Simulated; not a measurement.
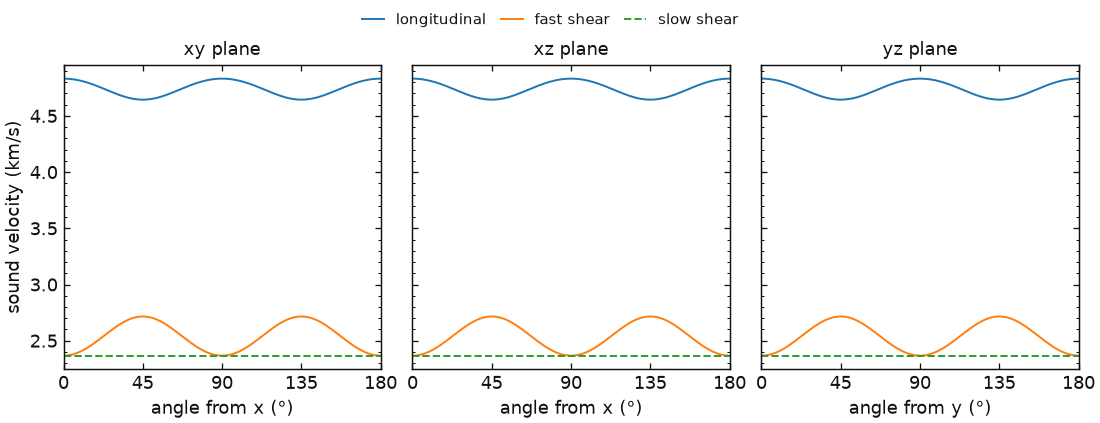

Sound velocities against the direction of travel in the xy, xz and yz planes, from the elastic constants and the density for BaO, space group Fm-3m (No. 225).

Along x the longitudinal wave runs at 4.83 km/s and the transverse ones at 2.37 and 2.37 km/s, the same along y and z; along x + y they run at 4.64, 2.72 and 2.37 km/s (density 6.12 g/cm³). Over all directions E runs from 90 to 115 GPa, a ratio of 1.27. E is 115 GPa along x, y and z alike, and 90 GPa along the body diagonal x + y + z. The Hill averages are K = 83 GPa and G = 38 GPa; K/G = 2.16.

Computed with an electronic-structure code: all-electron LAPW DFT, no spin polarisation; elastic constants in Voigt order on the axes of the given cell. Level: PBE.

k mesh 6×6×6; occupations Fermi–Dirac; smearing width 0.05 eV; potentials all electron LAPW, scalar relativistic; wave cutoff 192.9 eV; density cutoff 771.5 eV; program settings basis error eV/atom 0.002.

Starting cell:
```xyz
2
Lattice="0.0000 2.7500 2.7500 2.7500 0.0000 2.7500 2.7500 2.7500 0.0000" Properties=species:S:1:pos:R:3 pbc="T T T"
Ba    0.0000    0.0000    0.0000
O     2.7500    2.7500    2.7500
```

Limits of the calculation: cell stressed by over 3 GPa.

Run time: the PBE elastic-constant run behind this (2 atoms in its input) took 27 s (wall time) on one thread of Arm Neoverse V1, with a peak memory of 0.29 GiB. Command: `dft run input.yaml --threads 1 --pin off --max-ram 3072MiB --backend cpu --events-out ev --progress --plain --runs-dir out`. The host was shared, and the program was a development build.
